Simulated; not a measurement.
## Geometry relaxation, with input and output: Ga15PbP16 (part 1 of 3)

System: Ga15PbP16 (defect cell, 32 atoms in the cell).
Method: DFT PBEsol, scalar-relativistic, plane waves, PAW, spin-polarised.

The structure derives from a Materials Project entry. It belongs to a series of runs on one base structure; here: Pb_Ga, charge +0, atoms relaxed at the host's cell.

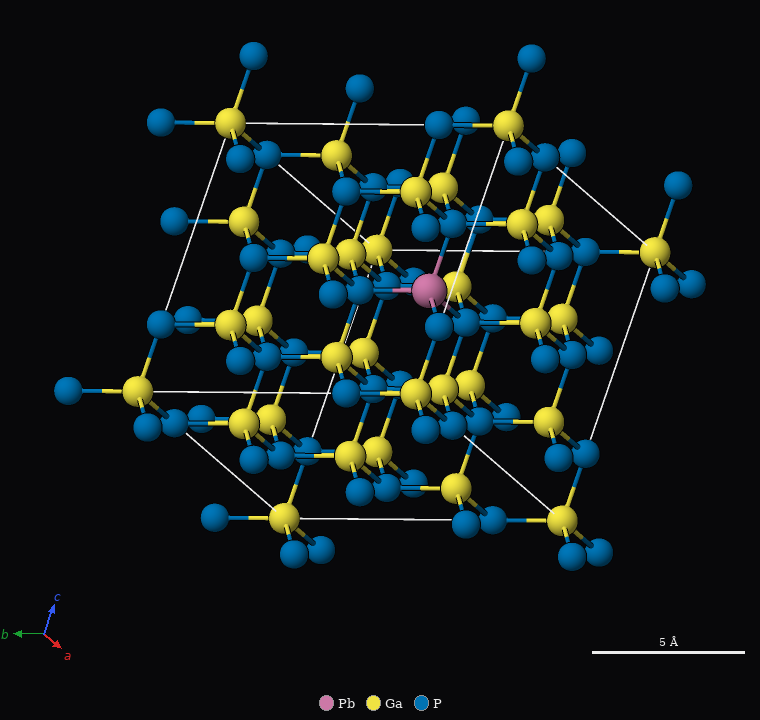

Figure 1. The input geometry (ball-and-stick view of the cell of the calculation, seen at an oblique angle; bonded neighbours outside the cell are drawn too). An atom can appear more than once, as a periodic image. Near neighbours in the periodic cell (some may lie outside the picture): Pb has 4 P at 2.35 Å; Ga has 4 P at 2.35 Å; P has 3 Ga at 2.35 Å and 1 Pb at 2.35 Å; P has 4 Ga at 2.35 Å.

### Key numbers

| quantity | value |
| --- | --- |
| outcome | converged |
| electrons treated | 289 |
| free energy | −79754.1198 eV |
| Fermi energy | 8.584 eV |
| gap on the k-point mesh | none (metallic) |
| net moment of the cell | 0.50 μB |
| integrated absolute moment | 0.51 μB |
| final volume | 643.41 Å³ |
| largest force (length of the vector) at the end | 0.008 eV/Å |
| hardware | 8 threads of Arm Neoverse V1, 24 GiB of memory available, shared host |
| wall time | 68 s (CPU time 8.8 min) |
| peak memory | 2.3 GiB |

### Notes

Spin–orbit coupling is left out, which matters for Pb.

### Input file
```yaml
crystal:
  lattice:
    - [-5.4384489043, 5.4384489043, -5.4384489043]
    - [-5.4384489043, -5.4384489043, 5.4384489043]
    - [5.4384489043, 5.4384489043, 5.4384489043]
  atoms:
    - { symbol: Pb, position: [0.25, 0.25, 0.5], spin: 0.2 }
    - { symbol: Ga, position: [0.0, 0.5, 0.5] }
    - { symbol: Ga, position: [0.0, 0.25, 0.75] }
    - { symbol: Ga, position: [0.75, 0.75, 0.5] }
    - { symbol: Ga, position: [0.75, 0.5, 0.75] }
    - { symbol: Ga, position: [0.75, 0.25, 0.0] }
    - { symbol: Ga, position: [0.5, 0.0, 0.5] }
    - { symbol: Ga, position: [0.5, 0.75, 0.75] }
    - { symbol: Ga, position: [0.5, 0.5, 0.0] }
    - { symbol: Ga, position: [0.5, 0.25, 0.25] }
    - { symbol: Ga, position: [0.25, 0.0, 0.75] }
    - { symbol: Ga, position: [0.25, 0.75, 0.0] }
    - { symbol: Ga, position: [0.25, 0.5, 0.25] }
    - { symbol: Ga, position: [0.0, 0.0, 0.0] }
    - { symbol: Ga, position: [0.0, 0.75, 0.25] }
    - { symbol: Ga, position: [0.75, 0.0, 0.25] }
    - { symbol: P, position: [0.0, 0.0, 0.25], spin: 0.2 }
    - { symbol: P, position: [0.75, 0.25, 0.25] }
    - { symbol: P, position: [0.75, 0.0, 0.5] }
    - { symbol: P, position: [0.5, 0.5, 0.25] }
    - { symbol: P, position: [0.5, 0.25, 0.5], spin: 0.2 }
    - { symbol: P, position: [0.5, 0.0, 0.75] }
    - { symbol: P, position: [0.25, 0.75, 0.25] }
    - { symbol: P, position: [0.25, 0.5, 0.5], spin: 0.2 }
    - { symbol: P, position: [0.25, 0.25, 0.75], spin: 0.2 }
    - { symbol: P, position: [0.25, 0.0, 0.0] }
    - { symbol: P, position: [0.0, 0.75, 0.5] }
    - { symbol: P, position: [0.0, 0.5, 0.75] }
    - { symbol: P, position: [0.0, 0.25, 0.0] }
    - { symbol: P, position: [0.75, 0.75, 0.75] }
    - { symbol: P, position: [0.75, 0.5, 0.0] }
    - { symbol: P, position: [0.5, 0.75, 0.0] }
  host:
    lattice:
      - [0.0, 2.7192244521, 2.7192244521]
      - [2.7192244521, 0.0, 2.7192244521]
      - [2.7192244521, 2.7192244521, 0.0]
    atoms:
      - { symbol: Ga, position: [0.0, 0.0, 0.0] }
      - { symbol: P, position: [0.25, 0.25, 0.25] }
basis:
  ecutwfc: 420
  xc_grid: 2
kpoints:
  mp_grid: { grid: [2, 2, 2], shift: [0.5, 0.5, 0.5] }
hamiltonian:
  xc: pbesol
scf:
  occupations: { method: gaussian, width: 0.02 }
  lower_state_search: "off"
output:
  forces: true
  stress: false
  eigenvalues: true
  populations: true
  charged_corrections:
    defect_position: [0.25, 0.25, 0.5]
    epsilon: [[12.621, 0.0, 0.0], [0.0, 12.621, 0.0], [0.0, 0.0, 12.621]]
magnetization:
  spin_polarized: true
relax:
  adjacent_minimum: "off"
  f_tol: 0.03
  max_steps: 40
```

Command:
```bash
dft run input.yaml --threads 8 --pin off --max-ram 16384MiB --backend cpu --events-out ev --progress --plain --runs-dir out
```

### The program's output
```
Engine: dft, aarch64-unknown-linux-gnu
Pseudopotentials: kind: paw
Pseudopotential: Pb, paw, valence charge 14, recommended cutoff 420 eV (normal), Pb.paw
Pseudopotential: Ga, paw, valence charge 13, recommended cutoff 420 eV (normal), Ga.paw
Pseudopotential: P, paw, valence charge 5, recommended cutoff 420 eV (normal), P.paw
Functional definition: PBEsol
  exchange = pbesol_x
  correlation = pbesol_c
Crystal: 32 atoms, lattice volume = 643.406 Å³
Basis set: ecut = 420 eV, 12623 PW (Γ), exchange–correlation on 128×128×128 points (8 copies of the dense FFT grid, shifted against one another)
Bands: 177, of which v1, the nominal top of the filled ones, is band 145 counted from 1 (144 counted from 0)
Symmetry: 24 space group operations
Space group: I-43m (ITA 217), of the structure as read, at distance tolerance 8.6e-5 Å
Magnetic group: BNS 217.78 (UNI 1580), of the structure as read, at distance tolerance 8.6e-5 Å
k-points: 2 of 8 (time reversal used)
Non-local potential: Pb, projectors of the file, l = 0: 2, l = 1: 2, l = 2: 2, l = 3: 2
Non-local potential: Ga, projectors of the file, l = 0: 2, l = 1: 2, l = 2: 3, l = 3: 1
Non-local potential: P, projectors of the file, l = 0: 2, l = 1: 2, l = 2: 2
PAW form: soft (Blöchl's): semilocal exchange-correlation on the pseudo side does not see the compensation charge
PAW frozen core: Pb, regenerated for the run's functional, and the local potential with it (the file was generated under x = pbe(κ = 0.804, μ = 0.2195149727645171), c = pbe(β = 0.06672455060314922))
PAW frozen core: Ga, regenerated for the run's functional, and the local potential with it (the file was generated under x = pbe(κ = 0.804, μ = 0.2195149727645171), c = pbe(β = 0.06672455060314922))
PAW frozen core: P, regenerated for the run's functional, and the local potential with it (the file was generated under x = pbe(κ = 0.804, μ = 0.2195149727645171), c = pbe(β = 0.06672455060314922))
PAW one-centre angular grid: Pb, 590 points (default); XC on 64 Gauss nodes
PAW one-centre angular grid: Ga, 590 points (default); XC on 64 Gauss nodes
PAW one-centre angular grid: P, 110 points (default); XC on 64 Gauss nodes
Initial density: superposition of atomic densities (chi_scale 0.1, normalization cell)
Starting moments: Σ|m| = 1 μB on 5 of 32 sites
Initial wavefunctions: pseudopotential atomic-orbital guess
Functional: x = pbesol(κ = 0.804, μ = 0.12345679012345678), c = pbesol(β = 0.046)
SCF iter   1: F=—  HF=-79756.957122 eV  |F-HF|=—  |Δ(HF+E_count)|=         —  Δρ=2.24e-2 (↑2.18e-2 ↓2.24e-2)  dr2=1.43e1  dr2_m=3.36e-2  M=0.407 μB ∫|m|=0.413 μB  β_m=0.30  ethr=3.10e-3  ⟨swp⟩=9.8  Hψ=3406  notcnv=0  defer=1
preconditioner: auto → Resta (q_TF=auto, 2.388 Å⁻¹)  ε∞=4.4  [insulator: Δε(μ)=0.025 eV  Ē_g=13.500 eV  σ=0.020 eV  W_gap=0.54  n_scr=140 (ndim 8)  ℏωp=24.9 eV  f_vac=0.000  D(μ)=26.92/eV (n_scr^D=224)  ε∞_Penn≈4.4]
spin=Collinear: Resta preconditioning applied to the charge; magnetization (m = ρ↑ − ρ↓) channel mixes plain (no charge-response kernel on spin).
SCF iter   2: F=—  HF=-79754.431840 eV  |F-HF|=—  |Δ(HF+E_count)|=    2.53e0  Δρ=1.62e-2 (↑1.57e-2 ↓1.62e-2)  dr2=6.50e0  dr2_m=1.75e-2  M=0.377 μB ∫|m|=0.381 μB  β_m=0.30  ethr=3.10e-3  ⟨swp⟩=3.0  Hψ=844  notcnv=0  defer=112
SCF iter   3: F=—  HF=-79752.844340 eV  |F-HF|=—  |Δ(HF+E_count)|=    1.59e0  Δρ=4.92e-3 (↑4.55e-3 ↓4.92e-3)  dr2=4.50e-1  dr2_m=9.00e-3  M=0.376 μB ∫|m|=0.379 μB  β_m=0.30  ethr=2.25e-3  ⟨swp⟩=3.8  Hψ=1028  notcnv=0  defer=112
SCF iter   4: F=—  HF=-79752.771969 eV  |F-HF|=—  |Δ(HF+E_count)|=   7.24e-2  Δρ=1.87e-3 (↑1.71e-3 ↓1.87e-3)  dr2=6.40e-2  dr2_m=4.76e-3  M=0.367 μB ∫|m|=0.370 μB  β_m=0.30  ethr=1.56e-4  ⟨swp⟩=4.0  Hψ=1426  notcnv=0  defer=108
SCF iter   5: F=—  HF=-79752.768890 eV  |F-HF|=—  |Δ(HF+E_count)|=   3.08e-3  Δρ=1.03e-3 (↑1.03e-3 ↓9.14e-4)  dr2=1.09e-2  dr2_m=2.57e-3  M=0.362 μB ∫|m|=0.365 μB  β_m=0.30  ethr=2.22e-5  ⟨swp⟩=3.0  Hψ=1211  notcnv=0  defer=108
SCF iter   6: F=—  HF=-79752.771401 eV  |F-HF|=—  |Δ(HF+E_count)|=   2.51e-3  Δρ=6.90e-4 (↑6.90e-4 ↓6.29e-4)  dr2=4.77e-3  dr2_m=1.37e-3  M=0.359 μB ∫|m|=0.363 μB  β_m=0.30  ethr=3.77e-6  ⟨swp⟩=2.0  Hψ=1198  notcnv=0  defer=108
SCF iter   7: F=—  HF=-79752.774507 eV  |F-HF|=—  |Δ(HF+E_count)|=   3.11e-3  Δρ=3.88e-4 (↑3.63e-4 ↓3.88e-4)  dr2=3.22e-4  dr2_m=7.31e-4  M=0.358 μB ∫|m|=0.362 μB  β_m=0.30  ethr=1.65e-6  ⟨swp⟩=3.5  Hψ=1461  notcnv=0  defer=108
Mixer restart at iter 7: flushing history
spin-set hold released at iteration 7 (site moments contracting): the magnetisation degrees of freedom join the quasi-Newton model from the next iteration; the mixer history was flushed
SCF iter   8: F=—  HF=-79752.774905 eV  |F-HF|=—  |Δ(HF+E_count)|=   3.99e-4  Δρ=2.85e-4 (↑2.72e-4 ↓2.85e-4)  dr2=1.70e-4  dr2_m=3.98e-4  M=0.358 μB ∫|m|=0.362 μB  β_m=0.65  ethr=1.11e-7  ⟨swp⟩=2.5  Hψ=839  notcnv=0  defer=108
SCF iter   9: F=—  HF=-79752.775496 eV  |F-HF|=—  |Δ(HF+E_count)|=   5.91e-4  Δρ=3.19e-5 (↑3.19e-5 ↓2.99e-5)  dr2=8.15e-6  dr2_m=4.11e-6  M=0.361 μB ∫|m|=0.366 μB  β_m=0.61  ethr=5.89e-8  ⟨swp⟩=3.0  Hψ=1247  notcnv=0  defer=108
iter 10 did not close the SCF: its close was put off for a magnetic moment that had not settled (scf_convergence_deferred on its scf_iter line)
SCF iter  10: F=-79752.775504 eV  HF=-79752.775500 eV  |F-HF|=3.47e-6  |Δ(HF+E_count)|=   4.00e-6  Δρ=1.97e-5 (↑1.97e-5 ↓1.52e-5)  dr2=2.13e-6  dr2_m=1.14e-6  M=0.364 μB ∫|m|=0.370 μB  β_m=0.71  ethr=2.82e-9  ⟨swp⟩=17.2  Hψ=4235  notcnv=0
iter 11 did not close the SCF: its close was put off for a magnetic moment that had not settled (scf_convergence_deferred on its scf_iter line)
SCF iter  11: F=-79752.775506 eV  HF=-79752.775505 eV  |F-HF|=1.04e-6  |Δ(HF+E_count)|=   4.88e-6  Δρ=6.85e-6 (↑6.85e-6 ↓6.65e-6)  dr2=3.19e-7  dr2_m=2.21e-7  M=0.369 μB ∫|m|=0.375 μB  β_m=0.85  ethr=7.37e-10  ⟨swp⟩=3.5  Hψ=2358  notcnv=0
iter 12 did not close the SCF: its close was put off for a magnetic moment that had not settled (scf_convergence_deferred on its scf_iter line)
SCF iter  12: F=-79752.775507 eV  HF=-79752.775507 eV  |F-HF|=3.10e-7  |Δ(HF+E_count)|=   1.85e-6  Δρ=3.61e-6 (↑3.55e-6 ↓3.61e-6)  dr2=3.72e-8  dr2_m=7.18e-8  M=0.375 μB ∫|m|=0.381 μB  β_m=0.93  ethr=1.10e-10  ⟨swp⟩=2.8  Hψ=2198  notcnv=0
SCF iter  13: F=-79752.775508 eV  HF=-79752.775508 eV  |F-HF|=1.20e-7  |Δ(HF+E_count)|=   7.59e-7  Δρ=2.19e-6 (↑2.18e-6 ↓2.19e-6)  dr2=2.88e-9  dr2_m=2.78e-8  M=0.379 μB ∫|m|=0.385 μB  ethr=1.29e-11  ⟨swp⟩=2.5  Hψ=2484  notcnv=0
SCF 1 converged in 13 iterations: F = -79752.775508 eV  dr2 = 2.88e-9
  greatest PAW one-centre occupation: 0.994 electrons in one spin orbital (limit 2), on the Ga atom at site 12 (counted from 0), in its partial waves of l = 2
relax step   1: F+E_penalty+E_count = -79752.77550767 eV  Δ(F+E_penalty+E_count) = +0.000e0 eV  max|allowed force component| = 1.690e0 eV/Å  Δτ_max = 0.0000 Å  (13 SCF iters, dr2 threshold 2.25e-5 eV, accepted)
Initial density: handed on by an earlier stage of this run
Starting moments: Σ|m| = 1 μB on 5 of 32 sites; this step starts from the density that it was given
Initial wavefunctions: those handed on with the density
iter 1 solved again at ethr=1.11e-4 eV; its pass at ethr=3.10e-3 eV (dr2=3.20e-1 eV) is discarded
SCF iter   1: F=—  HF=-79754.107222 eV  |F-HF|=—  |Δ(HF+E_count)|=         —  Δρ=3.83e-3 (↑3.83e-3 ↓3.69e-3)  dr2=3.17e-1  dr2_m=1.56e-3  M=0.407 μB ∫|m|=0.423 μB  β_m=0.30  ethr=1.11e-4  ⟨swp⟩=2.5  Hψ=3373  notcnv=0  defer=76
preconditioner: auto → Resta (q_TF=auto, 2.388 Å⁻¹)  ε∞=4.2  [insulator: Δε(μ)=0.026 eV  Ē_g=13.956 eV  σ=0.020 eV  W_gap=0.54  n_scr=140 (ndim 8)  ℏωp=24.9 eV  f_vac=0.001  D(μ)=26.90/eV (n_scr^D=224)  ε∞_Penn≈4.2]
spin=Collinear: Resta preconditioning applied to the charge; magnetization (m = ρ↑ − ρ↓) channel mixes plain (no charge-response kernel on spin).
SCF iter   2: F=—  HF=-79754.066560 eV  |F-HF|=—  |Δ(HF+E_count)|=   4.07e-2  Δρ=2.80e-3 (↑2.80e-3 ↓2.73e-3)  dr2=1.58e-1  dr2_m=7.94e-4  M=0.428 μB ∫|m|=0.442 μB  β_m=0.65  ethr=1.10e-4  ⟨swp⟩=2.5  Hψ=679  notcnv=0  defer=76
SCF iter   3: F=—  HF=-79754.033357 eV  |F-HF|=—  |Δ(HF+E_count)|=   3.32e-2  Δρ=3.11e-4 (↑3.11e-4 ↓3.00e-4)  dr2=2.49e-3  dr2_m=1.30e-5  M=0.479 μB ∫|m|=0.492 μB  β_m=0.70  ethr=5.46e-5  ⟨swp⟩=4.0  Hψ=1298  notcnv=0  defer=77
SCF iter   4: F=—  HF=-79754.033196 eV  |F-HF|=—  |Δ(HF+E_count)|=   1.61e-4  Δρ=1.22e-4 (↑1.04e-4 ↓1.22e-4)  dr2=2.92e-4  dr2_m=1.29e-5  M=0.511 μB ∫|m|=0.524 μB  β_m=0.71  ethr=8.62e-7  ⟨swp⟩=2.8  Hψ=1353  notcnv=0  defer=80
iter 5 did not close the SCF: its close was put off for a magnetic moment that had not settled (scf_convergence_deferred on its scf_iter line)
SCF iter   5: F=-79754.033249 eV  HF=-79754.033253 eV  |F-HF|=4.49e-6  |Δ(HF+E_count)|=   5.76e-5  Δρ=7.16e-5 (↑5.76e-5 ↓7.16e-5)  dr2=5.60e-5  dr2_m=7.63e-6  M=0.525 μB ∫|m|=0.539 μB  β_m=0.77  ethr=3.46e-8  ⟨swp⟩=12.5  Hψ=3977  notcnv=0
iter 6 did not close the SCF: its close was put off for a magnetic moment that had not settled (scf_convergence_deferred on its scf_iter line)
SCF iter   6: F=-79754.033284 eV  HF=-79754.033292 eV  |F-HF|=7.90e-6  |Δ(HF+E_count)|=   3.83e-5  Δρ=4.19e-5 (↑3.18e-5 ↓4.19e-5)  dr2=1.25e-5  dr2_m=4.87e-6  M=0.541 μB ∫|m|=0.556 μB  β_m=0.75  ethr=1.94e-8  ⟨swp⟩=5.0  Hψ=2897  notcnv=0
iter 7 did not close the SCF: its close was put off for a magnetic moment that had not settled (scf_convergence_deferred on its scf_iter line)
SCF iter   7: F=-79754.033309 eV  HF=-79754.033304 eV  |F-HF|=4.85e-6  |Δ(HF+E_count)|=   1.26e-5  Δρ=2.93e-5 (↑2.12e-5 ↓2.93e-5)  dr2=2.38e-6  dr2_m=3.56e-6  M=0.555 μB ∫|m|=0.571 μB  β_m=0.88  ethr=4.32e-9  ⟨swp⟩=4.2  Hψ=2496  notcnv=0
iter 8 did not close the SCF: its close was put off for a magnetic moment that had not settled (scf_convergence_deferred on its scf_iter line)
SCF iter   8: F=-79754.033324 eV  HF=-79754.033323 eV  |F-HF|=1.47e-6  |Δ(HF+E_count)|=   1.83e-5  Δρ=1.64e-5 (↑1.27e-5 ↓1.64e-5)  dr2=9.03e-7  dr2_m=1.14e-6  M=0.576 μB ∫|m|=0.593 μB  β_m=0.94  ethr=8.23e-10  ⟨swp⟩=4.5  Hψ=2701  notcnv=0
SCF iter   9: F=-79754.033331 eV  HF=-79754.033331 eV  |F-HF|=9.73e-8  |Δ(HF+E_count)|=   8.22e-6  Δρ=9.52e-6 (↑4.62e-6 ↓9.52e-6)  dr2=7.50e-7  dr2_m=2.49e-7  M=0.596 μB ∫|m|=0.614 μB  ethr=3.12e-10  ⟨swp⟩=4.0  Hψ=2733  notcnv=0
SCF 2 converged in 9 iterations: F = -79754.033331 eV  dr2 = 7.50e-7
  greatest PAW one-centre occupation: 0.994 electrons in one spin orbital (limit 2), on the Ga atom at site 15 (counted from 0), in its partial waves of l = 2
relax step   2: F+E_penalty+E_count = -79754.03333074 eV  Δ(F+E_penalty+E_count) = -1.258e0 eV  max|allowed force component| = 3.251e-1 eV/Å  Δτ_max = 0.1951 Å  (9 SCF iters, dr2 threshold 1.00e-4 eV, accepted)
SCF iter   1: F=—  HF=-79754.120493 eV  |F-HF|=—  |Δ(HF+E_count)|=         —  Δρ=1.08e-3 (↑1.08e-3 ↓1.04e-3)  dr2=2.64e-2  dr2_m=1.82e-4  M=0.499 μB ∫|m|=0.524 μB  β_m=0.30  ethr=1.04e-4  ⟨swp⟩=5.0  Hψ=1737  notcnv=0  defer=84
preconditioner: auto → Resta (q_TF=auto, 2.388 Å⁻¹)  ε∞=4.2  [insulator: Δε(μ)=0.052 eV  Ē_g=13.946 eV  σ=0.020 eV  W_gap=0.67  n_scr=140 (ndim 8)  ℏωp=24.9 eV  f_vac=0.002  D(μ)=19.39/eV (n_scr^D=140)  ε∞_Penn≈4.2]
spin=Collinear: Resta preconditioning applied to the charge; magnetization (m = ρ↑ − ρ↓) channel mixes plain (no charge-response kernel on spin).
SCF iter   2: F=—  HF=-79754.116937 eV  |F-HF|=—  |Δ(HF+E_count)|=   3.56e-3  Δρ=7.81e-4 (↑7.81e-4 ↓7.61e-4)  dr2=1.27e-2  dr2_m=8.89e-5  M=0.499 μB ∫|m|=0.523 μB  β_m=0.65  ethr=9.14e-6  ⟨swp⟩=2.0  Hψ=1023  notcnv=0  defer=84
SCF iter   3: F=—  HF=-79754.114385 eV  |F-HF|=—  |Δ(HF+E_count)|=   2.55e-3  Δρ=9.26e-5 (↑8.81e-5 ↓9.26e-5)  dr2=1.63e-4  dr2_m=1.26e-6  M=0.499 μB ∫|m|=0.520 μB  β_m=0.72  ethr=4.41e-6  ⟨swp⟩=2.8  Hψ=1268  notcnv=0  defer=84
SCF iter   4: F=—  HF=-79754.114598 eV  |F-HF|=—  |Δ(HF+E_count)|=   2.13e-4  Δρ=3.40e-5 (↑3.40e-5 ↓3.35e-5)  dr2=2.32e-5  dr2_m=1.13e-7  M=0.499 μB ∫|m|=0.519 μB  β_m=0.64  ethr=5.65e-8  ⟨swp⟩=2.2  Hψ=1205  notcnv=0  defer=84
iter 5 did not close the SCF: its close was put off for a magnetic moment that had not settled (scf_convergence_deferred on its scf_iter line)
SCF iter   5: F=-79754.114587 eV  HF=-79754.114586 eV  |F-HF|=3.98e-7  |Δ(HF+E_count)|=   1.14e-5  Δρ=1.41e-5 (↑1.41e-5 ↓1.37e-5)  dr2=4.29e-6  dr2_m=2.82e-8  M=0.499 μB ∫|m|=0.519 μB  β_m=0.72  ethr=2.29e-9  ⟨swp⟩=15.2  Hψ=4038  notcnv=0
SCF iter   6: F=-79754.114588 eV  HF=-79754.114588 eV  |F-HF|=1.91e-7  |Δ(HF+E_count)|=   1.28e-6  Δρ=4.16e-6 (↑4.16e-6 ↓4.03e-6)  dr2=4.75e-7  dr2_m=1.32e-9  M=0.499 μB ∫|m|=0.519 μB  ethr=1.49e-9  ⟨swp⟩=3.0  Hψ=2263  notcnv=0
SCF 3 converged in 6 iterations: F = -79754.114588 eV  dr2 = 4.75e-7
relax step   3: F+E_penalty+E_count = -79754.11458776 eV  Δ(F+E_penalty+E_count) = -8.126e-2 eV  max|allowed force component| = 5.389e-2 eV/Å  Δτ_max = 0.0597 Å  (6 SCF iters, dr2 threshold 6.61e-6 eV, accepted)
```
